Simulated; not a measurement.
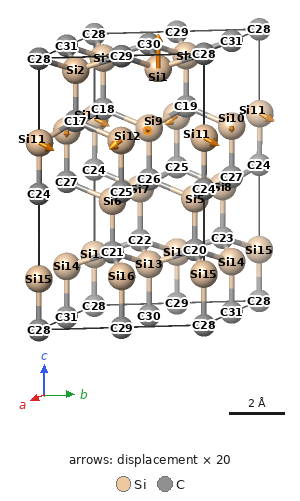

This is a relaxation of a defect cell of composition Si16C15 (cell charge +1). The starting structure is drawn; orange arrows show the displacements, 20 times their true length.

A ball-and-stick model of the cell of the calculation, reduced to other axes, seen slightly off an axis. Lengths and directions refer to the drawn axes.

Case: C vacancy (site b), charge +1, atoms relaxed at the host's cell.

The calculation used an electronic-structure code, DFT PBE, scalar-relativistic, plane waves, PAW. Set-up: plane-wave cutoff 420 eV; k-point mesh 2 × 2 × 2; occupations gaussian; smearing width 0.01 eV; collinear spin; atoms relaxed in a fixed cell; force threshold 0.025 eV/Å; at most 45 steps.

What happened in the run?

Answer. The largest move is that of Si1, 0.065 Å along +c. Largest moves by element: Si 0.065 Å, C 0.013 Å. The lattice vectors keep their values. Near-neighbour distances that change, for instance: Si1–C28 1.895 → 1.871 Å, Si13–C30 1.911 → 1.931 Å, Si11–C24 1.906 → 1.889 Å, Si7–C22 1.923 → 1.938 Å. Bond angles that change, for instance: Si1–C28–Si15 109.5° → 107.2°, C28–Si1–C29 109.3° → 111.4°. The energy falls by 86.9 meV per cell of the calculation in 4 geometry steps. The largest force component goes from 0.75 to 0.0091 eV/Å.

Limits of the set-up: the k-point mesh may be coarse for a cell with partly filled bands; the periodic images lie only 6.2 Å apart, so the values are limited by the cell's size; the cell is charged, on a uniform background, and energies carry no finite-size correction.

Time and hardware: the PBE relaxation behind this (31 atoms in its input) took 20 s (wall time) on 4 threads of AMD EPYC 7B13 (Zen 3), with a peak memory of 1.1 GiB. Launch command: `dft run input.yaml --threads 4 --pin off --max-ram 10240MiB --backend cpu --events-out ev --progress --plain --runs-dir out`. The machine was shared, so the time is rough. The program was a development build.
